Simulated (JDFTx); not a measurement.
**A series of single points on TaN**

System: TaN (Fm-3m, 2 atoms in the cell).
Method: Kohn-Sham DFT of a periodic cell, LDA, PseudoDojo-SR-LDA-0.4.1-standard, no spin polarisation (JDFTx 1.7.0 (patched build)).

The 7 runs differ only in the geometry, by an even scaling of the cell at fixed fractional positions. The structure derives from a Materials Project entry.

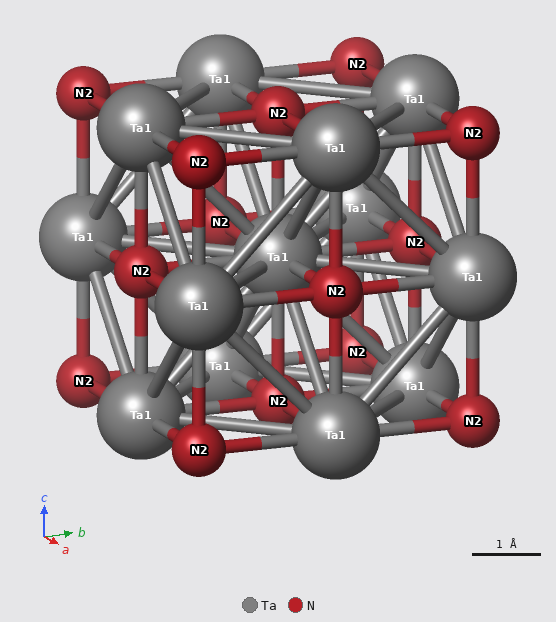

Figure 1. The structure of run 4 (ball-and-stick view of the cell 4 times as large as that of the calculation, set on its symmetry axes, seen slightly off an axis; atoms are numbered from 1 in the order of the input). An atom can appear more than once, as a periodic image.

## Input of run 4
```
lattice \
    0.0000000000     4.1787948431     4.1787948431 \
    4.1787948431     0.0000000000     4.1787948431 \
    4.1787948431     4.1787948431     0.0000000000
coords-type Cartesian
ion Ta     4.1787948431     4.1787948431     4.1787948431 1
ion N      0.0000000000     0.0000000000     0.0000000000 1

ion-species pseudo/Ta.upf
ion-species pseudo/N.upf
elec-cutoff 42 336
elec-ex-corr lda-PW
kpoint-folding 10 10 10
elec-smearing Fermi 0.0018374661
elec-n-bands 15
electronic-SCF nIterations 100 energyDiffThreshold 1e-09
electronic-minimize nIterations 30 energyDiffThreshold 1e-7
forces-output-coords Cartesian

dump-name run.$VAR
dump End Ecomponents EigStats BandEigs Kpoints Forces Stress
```

Command:
```bash
jdftx -c 1 -i TaN.in -o TaN.out
```

Lattice vectors (Å) and fractional positions of run 4:
```
   0.000000    2.211323    2.211323
   2.211323    0.000000    2.211323
   2.211323    2.211323    0.000000
Ta  0.500000  0.500000  0.500000
N   0.000000  0.000000  0.000000
```

Run 2 differs from it as follows:
```diff
-    0.0000000000     4.1787948431     4.1787948431 \
-    4.1787948431     0.0000000000     4.1787948431 \
-    4.1787948431     4.1787948431     0.0000000000
+    0.0000000000     4.1223177192     4.1223177192 \
+    4.1223177192     0.0000000000     4.1223177192 \
+    4.1223177192     4.1223177192     0.0000000000
-ion Ta     4.1787948431     4.1787948431     4.1787948431 1
+ion Ta     4.1223177192     4.1223177192     4.1223177192 1
```

## Results, with one run withheld

| run | volume per atom (Å³) | free energy per atom, from the lowest run given (meV) | pressure (GPa) |
| --- | --- | --- | --- |
| 1 | 10.164 | 0.00 | 1.11 |
| 2 | 10.381 | ? | ? |
| 3 | 10.597 | 17.36 | −13.45 |
| 4 | 10.813 | 39.70 | −19.56 |
| 5 | 11.030 | 69.84 | −25.02 |
| 6 | 11.246 | 106.93 | −29.87 |
| 7 | 11.462 | 150.21 | −34.19 |

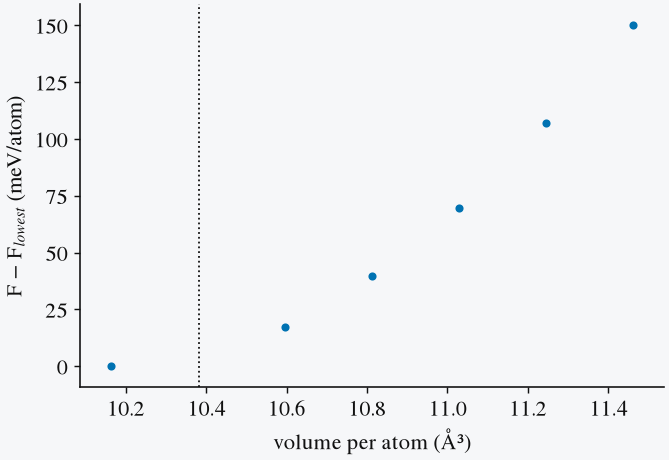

Figure 2. Free energy per atom of the runs given; the dotted line marks run 2.

What should run 2 give?

A cubic polynomial in V^(−2/3) (the Birch–Murnaghan form), fitted to the 6 runs given, misses them by at most 0.05 meV per atom. With x = V^(−2/3) − 0.20377 Å⁻², it reads F = 47.063 − 10517 x + 5.826e+05 x² + 4.1056e+05 x³ (meV per atom). At run 2 it gives 3.82 meV per atom, and the run itself gives 3.77. The slope of the fit gives a pressure −dF/dV of −6.58 GPa there, and the run prints −6.58 GPa. The fit has its minimum at 10.193 Å³ per atom, where V d²F/dV² gives 375 GPa: the bulk modulus at this level, since symmetry fixes the shape and the positions.

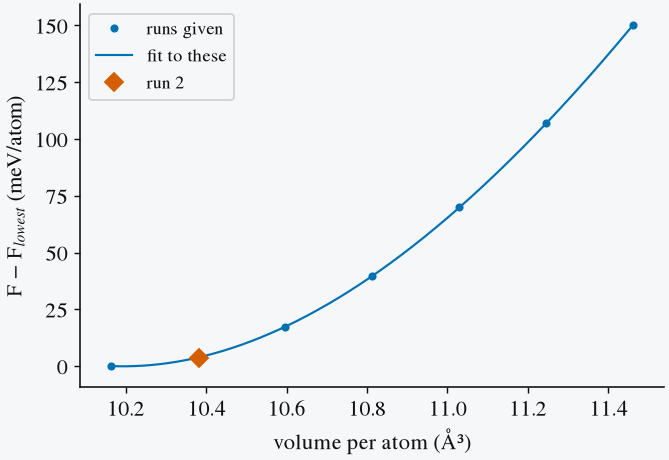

Figure 3. The fit and the withheld run.

## Some lines of the output (run 2)
```
[...]
unit cell volume = 140.105
     Etot =      -69.3575765757453837
        F =      -69.3577878595149855
	HOMO-LUMO gap: +0.004156
	Optical gap  : +0.011545 at state 12 ( [ +0.000000 +0.100000 -0.300000 ] spin 0 )
```

Notes: Spin–orbit coupling is left out, which matters for Ta.

Cost: 7 timed runs behind this (LDA equation of state; inputs of 2 atoms) took 62 to 67 s of wall time each (median 66 s), on one thread of Intel Xeon Platinum 8259CL (Skylake/Cascade Lake). The hosts were shared, so the times are rough.
